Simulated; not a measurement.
# Ti: a changed input and its effect

System: Ti (Cmcm, 2 atoms in the cell).
Method of run 1: DFT PBEsol, scalar-relativistic, plane waves, PAW, PAW set soft_1, no spin polarisation.

The structure derives from an entry of the Crystallography Open Database. Text and figures count atoms from 1; the logs count them from 0 in places.

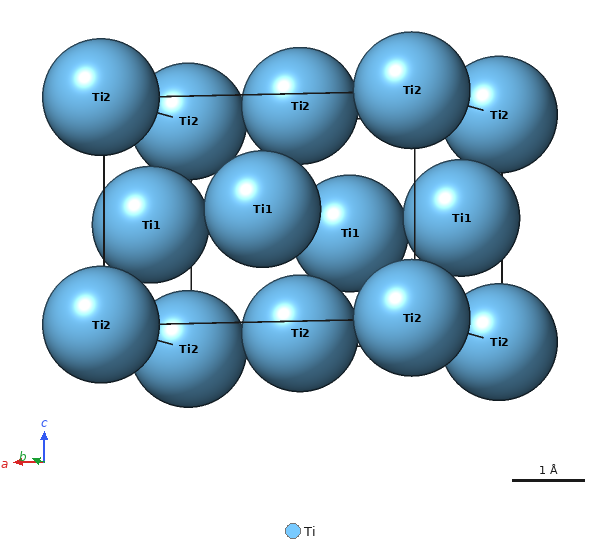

Figure 1. The input geometry (spheres-only view of the cell 2 times as large as that of the calculation, set on its symmetry axes, seen at an oblique angle; atoms are numbered from 1 in the order of the input). An atom can appear more than once, as a periodic image.

## Input, run 1
```yaml
crystal:
  lattice:
    - [0.0, -3.2099008398, 0.0]
    - [-3.2099008398, 0.0, 0.0]
    - [0.0, 0.0, -3.2099008398]
  atoms:
    - { symbol: Ti, position: [0.5343935858, 0.5343935858, 0.5] }
    - { symbol: Ti, position: [-0.0343935858, -0.0343935858, 0.0] }
basis:
  ecutwfc: 520.0
kpoints:
  mp_grid: { grid: [14, 14, 14] }
hamiltonian:
  xc: pbesol
  pseudopotentials: { kind: paw, paw: { folder: soft_1 } }
scf:
  occupations: { method: gaussian, width: 0.15 }
output:
  forces: true
  stress: true
  eigenvalues: true
```

Launched with:
```bash
dft run input.yaml --threads 2 --pin off --max-ram 4096MiB --backend cpu --events-out ev --progress --plain --runs-dir out
```

Hardware: 2 threads of Arm Neoverse N1, 98 GiB of memory available, shared host.

## Output, shortened to warnings, some set-up lines, iterations and results (run 1)
```
Warning: [file] the record states the generating functional pbe (its physics header spells it `PBE`), which answers neither for hamiltonian.xc's functional nor for the pbesol family's — results may be inconsistent (PPs are generated against a specific XC)
Basis set: ecut = 520 eV, 895 PW (Γ), exchange–correlation on 48×48×48 points (8 copies of the dense FFT grid, shifted against one another)
Symmetry: 8 space group operations
k-points: 456 of 2744
Initial density: superposition of atomic densities (chi_scale 0.1, normalization cell)
[...]
SCF iter   1: F=—  HF=-4947.731682 eV  |F-HF|=—  |Δ(HF+E_count)|=         —  Δρ=5.63e-2  dr2=1.11e0  ethr=3.10e-3  ⟨swp⟩=3.5  Hψ=28733  notcnv=0
SCF iter   2: F=—  HF=-4947.466075 eV  |F-HF|=—  |Δ(HF+E_count)|=   2.66e-1  Δρ=2.98e-2  dr2=3.36e-1  ethr=3.10e-3  ⟨swp⟩=2.1  Hψ=12723  notcnv=0  defer=40
SCF iter   3: F=—  HF=-4947.358473 eV  |F-HF|=—  |Δ(HF+E_count)|=   1.08e-1  Δρ=2.68e-3  dr2=4.24e-3  ethr=1.40e-3  ⟨swp⟩=2.7  Hψ=12650  notcnv=0  defer=40
SCF iter   4: F=—  HF=-4947.357712 eV  |F-HF|=—  |Δ(HF+E_count)|=   7.61e-4  Δρ=1.23e-3  dr2=8.48e-4  ethr=1.77e-5  ⟨swp⟩=2.0  Hψ=11624  notcnv=0  defer=40
SCF iter   5: F=—  HF=-4947.357536 eV  |F-HF|=—  |Δ(HF+E_count)|=   1.76e-4  Δρ=5.44e-4  dr2=1.56e-4  ethr=3.54e-6  ⟨swp⟩=2.3  Hψ=10378  notcnv=0  defer=40
SCF iter   6: F=—  HF=-4947.357498 eV  |F-HF|=—  |Δ(HF+E_count)|=   3.77e-5  Δρ=1.35e-4  dr2=8.17e-6  ethr=6.52e-7  ⟨swp⟩=2.0  Hψ=9169  notcnv=0  defer=40
SCF iter   7: F=—  HF=-4947.357453 eV  |F-HF|=—  |Δ(HF+E_count)|=   4.56e-5  Δρ=1.42e-5  dr2=9.91e-8  ethr=4.17e-10  ⟨swp⟩=3.8  Hψ=32447  notcnv=0
SCF iter   8: F=-4947.357453 eV  HF=-4947.357453 eV  |F-HF|=4.11e-10  |Δ(HF+E_count)|=   3.06e-8  Δρ=1.26e-6  dr2=5.64e-10  ethr=4.13e-10  ⟨swp⟩=2.0  Hψ=25620  notcnv=0
SCF 1 converged in 8 iterations: F = -4947.357453 eV  dr2 = 5.64e-10
SCF converged after 8 iterations
Free energy (F): -4947.357453 eV
Harris-Foulkes:  -4947.357453 eV  (|F-HF|=4.11e-10)
Internal energy: -4947.307605 eV  (E = F + TS)
E sigma→0 (E₀):  -4947.332529 eV
Entropy (-TS):   -0.049848 eV (-24.924 meV/atom)
Fermi energy:    13.645759 eV
--- Per-component energies (eV) ---
  E_band       = -296.175543
  E_kinetic    = 566.353015
  E_local      = -1720.976267  (includes V_loc(G=0)·N_el)
  E_nonlocal   = 125.298283
  E_hartree    = 686.700812
  E_xc         = -231.147264
  E_vxc        = -290.850925  (∫ρ·V_xc dr)
  E_paw        = -2035.812352  (= ΣΔE_a)
  E_vpaw       = -349.400380  (= ΣTr[D̂ρ^β])
  E_aug_tail   = -0.000057  (compensation charges beyond the density's cutoff)
  E_ewald      = -2338.002544
  E_core_change = 0.278769  (= ΣΔE_core)
  E_smearing   = -0.049848  (= −TS)
  E_closure    = -0.000000  (closes the sum)
  Σ components = -4947.357453   (vs F -4947.357453, Δ=0.00e0)
--- Forces (eV/Å), atoms counted from 1 ---
  atom   1  Ti     1.27022891     1.27022891     0.00000000
  atom   2  Ti    -1.27022891    -1.27022891     0.00000000
  max |Σ_I F_I| component: 4.44e-16 eV/Å
--- Stress (GPa, compression-positive) ---
        1.562150       2.652214       0.000000
        2.652214       1.562150       0.000000
        0.000000       0.000000       4.021760
  P = ⅓ Tr σ = 2.3820 GPa (23.820 kbar)
```

For run 2 the input was changed thus:
```diff
-basis:
-  ecutwfc: 520.0
+  mixing: { algorithm: broyden, beta: 0.9, ndim: 8 }
```

What does this change do to the results?

The free energy of run 2 is 1.4 meV per atom higher, which comes mainly from the change of cutoff or grids; a solver setting shouldn't move a converged energy. More plane waves can only lower the energy of a fixed Hamiltonian, so the higher cutoff gives the lower value. The SCF takes 7 iterations against 8. The plane waves at Γ go from 895 to 619.

## Output, shortened to warnings, some set-up lines, iterations and results (run 2)
```
Warning: [file] the record states the generating functional pbe (its physics header spells it `PBE`), which answers neither for hamiltonian.xc's functional nor for the pbesol family's — results may be inconsistent (PPs are generated against a specific XC)
Basis set: ecut = 420 eV, 619 PW (Γ), exchange–correlation on 48×48×48 points (8 copies of the dense FFT grid, shifted against one another)
Symmetry: 8 space group operations
k-points: 456 of 2744
Initial density: superposition of atomic densities (chi_scale 0.1, normalization cell)
[...]
SCF iter   1: F=—  HF=-4947.729294 eV  |F-HF|=—  |Δ(HF+E_count)|=         —  Δρ=5.63e-2  dr2=1.11e0  ethr=3.10e-3  ⟨swp⟩=3.2  Hψ=28480  notcnv=0
SCF iter   2: F=—  HF=-4947.386573 eV  |F-HF|=—  |Δ(HF+E_count)|=   3.43e-1  Δρ=2.07e-2  dr2=9.84e-2  ethr=3.10e-3  ⟨swp⟩=2.1  Hψ=16710  notcnv=0  defer=40  κ⁻¹=1.0e0(r=1)
SCF iter   3: F=—  HF=-4947.370615 eV  |F-HF|=—  |Δ(HF+E_count)|=   1.60e-2  Δρ=9.58e-3  dr2=4.86e-2  ethr=4.10e-4  ⟨swp⟩=2.0  Hψ=14177  notcnv=0  defer=40  κ⁻¹=1.1e-1(r=2)
SCF iter   4: F=—  HF=-4947.354866 eV  |F-HF|=—  |Δ(HF+E_count)|=   1.57e-2  Δρ=1.35e-3  dr2=7.22e-4  ethr=2.02e-4  ⟨swp⟩=2.3  Hψ=12742  notcnv=0  defer=40  κ⁻¹=2.6e-3(r=3)
SCF iter   5: F=—  HF=-4947.354682 eV  |F-HF|=—  |Δ(HF+E_count)|=   1.84e-4  Δρ=4.18e-4  dr2=4.58e-5  ethr=3.01e-6  ⟨swp⟩=2.2  Hψ=12955  notcnv=0  defer=36  κ⁻¹=3.6e-5(r=4)
SCF iter   6: F=—  HF=-4947.354676 eV  |F-HF|=—  |Δ(HF+E_count)|=   5.70e-6  Δρ=1.73e-4  dr2=8.80e-6  ethr=1.91e-7  ⟨swp⟩=2.2  Hψ=11907  notcnv=0  defer=36  κ⁻¹=7.6e-7(r=5)
SCF iter   7: F=-4947.354675 eV  HF=-4947.354675 eV  |F-HF|=2.97e-8  |Δ(HF+E_count)|=   1.49e-6  Δρ=1.15e-5  dr2=3.30e-8  ethr=4.17e-10  ⟨swp⟩=3.4  Hψ=29209  notcnv=0
SCF 1 converged in 7 iterations: F = -4947.354675 eV  dr2 = 3.30e-8
SCF converged after 7 iterations
Stability not checked: this state was not tested for a lower state beside it, because the mixer in use, unlike msr1, does not test its closes by its own steps (another_mixer; see scf.mixing.algorithm and scf.lower_state_search)
Free energy (F): -4947.354675 eV
Harris-Foulkes:  -4947.354675 eV  (|F-HF|=2.97e-8)
Internal energy: -4947.304831 eV  (E = F + TS)
E sigma→0 (E₀):  -4947.329753 eV
Entropy (-TS):   -0.049844 eV (-24.922 meV/atom)
Fermi energy:    13.646488 eV
--- Per-component energies (eV) ---
  E_band       = -296.158215
  E_kinetic    = 566.333954
  E_local      = -1720.925154  (includes V_loc(G=0)·N_el)
  E_nonlocal   = 125.253688
  E_hartree    = 686.663647
  E_xc         = -231.147284
  E_vxc        = -290.851951  (∫ρ·V_xc dr)
  E_paw        = -2035.759754  (= ΣΔE_a)
  E_vpaw       = -349.286759  (= ΣTr[D̂ρ^β])
  E_aug_tail   = -0.000153  (compensation charges beyond the density's cutoff)
  E_ewald      = -2338.002544
  E_core_change = 0.278769  (= ΣΔE_core)
  E_smearing   = -0.049844  (= −TS)
  E_closure    = -0.000000  (closes the sum)
  Σ components = -4947.354675   (vs F -4947.354675, Δ=0.00e0)
--- Forces (eV/Å), atoms counted from 1 ---
  atom   1  Ti     1.27038080     1.27038080     0.00000000
  atom   2  Ti    -1.27038080    -1.27038080     0.00000000
  max |Σ_I F_I| component: 4.44e-16 eV/Å
--- Stress (GPa, compression-positive) ---
        1.581748       2.651010       0.000000
        2.651010       1.581748       0.000000
        0.000000       0.000000       4.042022
  P = ⅓ Tr σ = 2.4018 GPa (24.018 kbar)
```

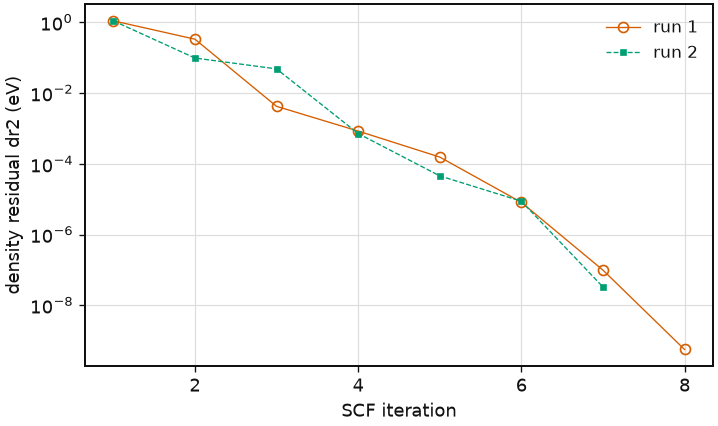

Figure 2. Convergence of the two runs: density residual dr2 against the SCF iteration. Run 1 takes 8 iterations in all, and run 2 takes 7.

## The two runs side by side

| quantity | run 1 | run 2 |
| --- | --- | --- |
| outcome | converged | converged |
| free energy per atom (eV) | −2473.6787 | −2473.6773 |
| energy per atom, smearing taken to zero (eV) | −2473.6663 | −2473.6649 |
| gap on the mesh (eV) | 0.00 | 0.00 |
| pressure (GPa) | 2.38 | 2.40 |
| largest force (eV/Å) | 1.796 | 1.797 |
| SCF iterations | 8 | 7 |
| irreducible k-points | 456 | 456 |
| plane waves at Γ | 895 | 619 |
| wall time (shared host) | 17 s | 12 s |

For both runs: Warnings: the PAW datasets were made with another functional.
